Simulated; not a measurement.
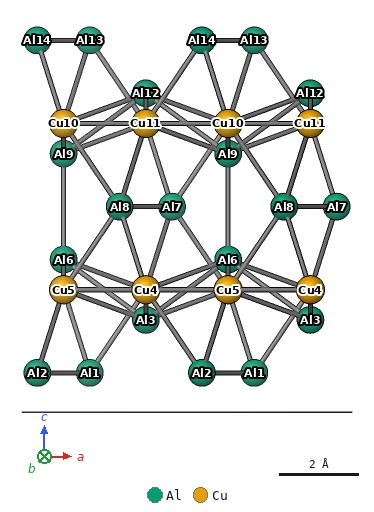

Starting structure of a slab of composition Al₅Cu₂ (cut from the I4/mcm phase). Style: ball-and-stick. Shown: the 2 × 1 repeat of the cell, outlined in the plane, without the vacuum, along the b axis.

Case: clean slab, lower half held. The slab is the (1 1 0) face of Al2Cu. 6 atoms are held fixed.

Method: DFT PBEsol, scalar-relativistic, plane waves, PAW.

Input file:
```yaml
crystal:
  lattice:
    - [4.8278486175, 0.0, 0.0]
    - [-2.4139243087, 4.2377626291, 0.0]
    - [0.0, 0.0, 25.4755252581]
  atoms:
    - { symbol: Al, position: [0.4093199578, 0.8186399157, 0.333653572] }
    - { symbol: Al, position: [0.0906800422, 0.1813600843, 0.333653572] }
    - { symbol: Al, position: [0.75, 0.5, 0.3866581838] }
    - { symbol: Cu, position: [0.75, 0.0, 0.416826786] }
    - { symbol: Cu, position: [0.25, 0.0, 0.416826786] }
    - { symbol: Al, position: [0.25, 0.5, 0.4469953882] }
    - { symbol: Al, position: [0.9093199578, 0.8186399157, 0.5] }
    - { symbol: Al, position: [0.5906800422, 0.1813600843, 0.5] }
    - { symbol: Al, position: [0.25, 0.5, 0.5530046118] }
    - { symbol: Cu, position: [0.25, 0.0, 0.583173214] }
    - { symbol: Cu, position: [0.75, 0.0, 0.583173214] }
    - { symbol: Al, position: [0.75, 0.5, 0.6133418162] }
    - { symbol: Al, position: [0.4093199578, 0.8186399157, 0.666346428] }
    - { symbol: Al, position: [0.0906800422, 0.1813600843, 0.666346428] }
basis:
  ecutwfc: 420
kpoints:
  mp_grid: { grid: [7, 7, 1] }
hamiltonian:
  xc: pbesol
scf:
  occupations: { method: gaussian, width: 0.1 }
output:
  forces: true
  eigenvalues: true
  write_density: true
  write_potential: true
  elf: true
  volumetric_format: npy
relax:
  adjacent_minimum: "off"
  f_tol: 0.03
  max_steps: 70
  constraints: [{ sites: [0, 1, 2, 3, 4, 5] }]
efield:
  axis: 3
  dipole_correction: true
  ramp_width: 0.04
```

Launched with:
```bash
dft run input.yaml --threads 2 --pin off --max-ram 5120MiB --backend cpu --events-out ev --progress --plain --runs-dir out
```

> Where does the constrained relaxation end?

After 2 accepted moves (3 points after the start) the energy has fallen by 19.6 meV per cell of the calculation. Largest force component left free by the constraints: 0.15 eV/Å at the start, 0.029 eV/Å at the end. 1 step only repeated the SCF at the same geometry. The largest move is that of Al12, 0.11 Å along the normal (+c). Largest moves by element: Al 0.11 Å, Cu 0.01 Å. The cell stays as it was. Near-neighbour distances that change, for instance: Al13–Al14 2.701 → 2.760 Å, Cu10–Al12 2.557 → 2.594 Å, Al13–Al14 (another image) 2.862 → 2.830 Å, Al9–Al12 2.862 → 2.890 Å. Bond angles that change, for instance: Cu10–Al12–Cu10 145.0° → 140.1°, Cu10–Al12–Cu11 111.9° → 109.5°, Al9–Al12–Cu10 103.7° → 101.6°.

After the run, drawn alike:

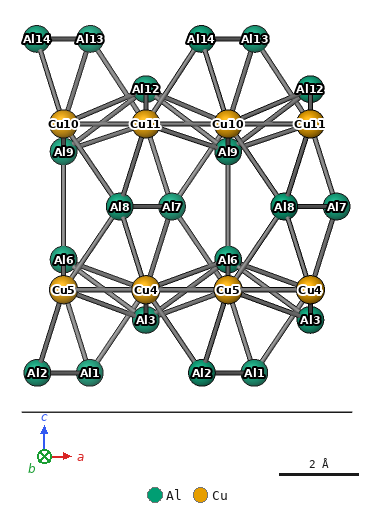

Run time: a run of the PBEsol relaxation behind this (14 atoms in its input) took 1.9 min of wall time on 2 threads of Arm Neoverse V2, with a peak memory of 1 GiB. The host was shared with other jobs. The program was a development build.
